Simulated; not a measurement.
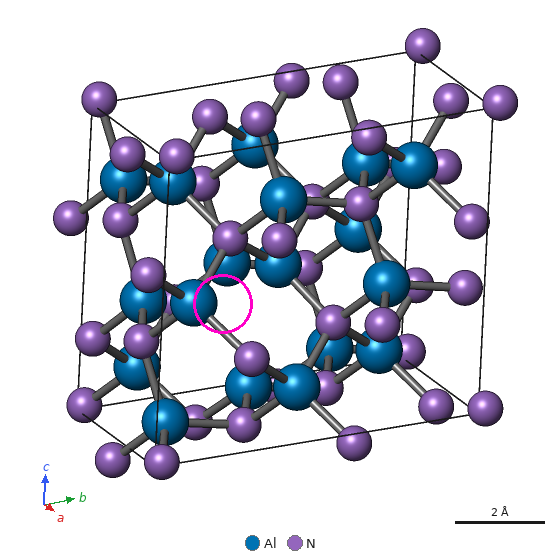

Ball-and-stick representation of a periodic structure, projected slightly off an axis. The frame is the supercell; atoms at its boundary are shown with their periodic copies. The host is AlN, in a cell of 36 sites, and the cell carries a charge of +1. A ring marks the defect's site.

### What kind of defect was put in?

A nitrogen vacancy. Around the empty site lie four Al at about 1.9 to 2.0 Å.

Theory: DFT PBE, scalar-relativistic, plane waves, PAW. Numerical settings: wavefunction cutoff 420 eV, k-point mesh 2×2×2, Gaussian smearing of 0.02 eV, collinear spins.

### Is a magnetic moment found?

No net moment in this solution.

The atoms were relaxed in the host's cell with the program, DFT PBE, scalar-relativistic, plane waves, PAW.

The PBE relaxation behind this (35 atoms in its input) took 36 s of wall time on 8 threads of Arm Neoverse V1, with a peak memory of 1.6 GiB. The machine was shared, and the program was a development build.
